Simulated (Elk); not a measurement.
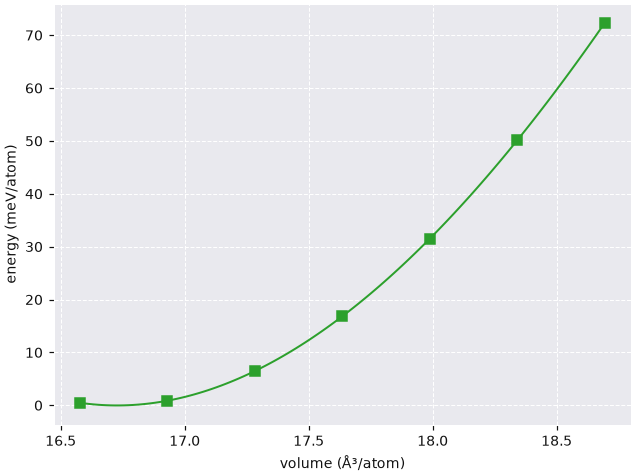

Plotted: energy against volume for Ti, space group P6_3/mmc (No. 194).

Cell as given: a = 2.950 Å, b = 2.950 Å, c = 4.680 Å, α = 90.00°, β = 90.00°, γ = 120.00°; 2 atoms.

Calculation (Elk 11.2.3 (patched build)): all-electron LAPW DFT, no spin polarisation; energies at scaled volumes of the given cell, shape and fractions fixed, counted from the fit's minimum, third-order Birch-Murnaghan fit. Level: PBEsol.

k mesh 10×10×6; occupations Fermi–Dirac; smearing width 0.05 eV; potentials APW+lo converged; program settings rgkmax 10.

Tabulate the plotted points.

| volume (Å³/atom) | energy (meV/atom) |
| --- | --- |
| 16.58 | 0.50 |
| 16.93 | 0.89 |
| 17.28 | 6.49 |
| 17.64 | 16.84 |
| 17.99 | 31.51 |
| 18.34 | 50.11 |
| 18.69 | 72.29 |

Caveats: the atomic fractions, and in a volume scan the shape, are frozen while scaling, which makes layered, chain and framework solids too stiff.

Run time: the PBEsol single point behind this (2 atoms in its input) took 8.9 min of wall time on 2 threads of Arm Neoverse V1. Launch command: `OMP_NUM_THREADS=2 elk`. The host was shared with other jobs.
